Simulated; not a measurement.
System: MgSe (space group P6_3mc).

Computed with an electronic-structure code: all-electron LAPW DFT, no spin polarisation; energies at scaled volumes of the given cell, shape and fractions fixed, counted from the fit's minimum, third-order Birch-Murnaghan fit. All runs: no spin polarisation.

- k mesh: 7×7×4
- occupations: Fermi–Dirac
- smearing width: 0.05 eV
- potentials: all electron LAPW, scalar relativistic

What does the calculation give for the energy against volume, with one curve for each functional? The cases: PBEsol; LDA; r2SCAN.

The fitted equilibrium volumes, smallest first, are LDA 25.316, PBEsol 26.152, r2SCAN 26.292 Å³/atom. The fitted bulk moduli, smallest first, are PBEsol 47.5, r2SCAN 49.6, LDA 50.8 GPa.

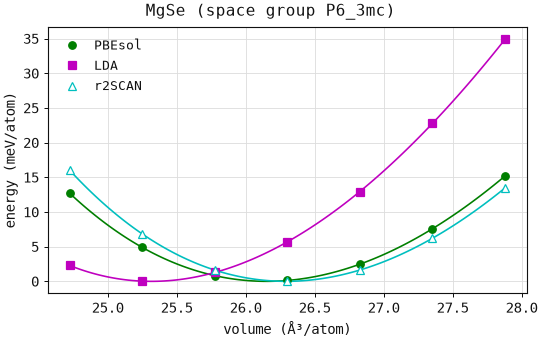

Caveats: the atomic fractions, and in a volume scan the shape, are frozen while scaling, which makes layered, chain and framework solids too stiff.

Time and hardware: 3 timed runs behind this (inputs of 4 atoms) needed 94 s to 1.9 min of wall time each, on 2 threads of Arm Neoverse V2. The hosts were shared with other jobs. The program was a development build.
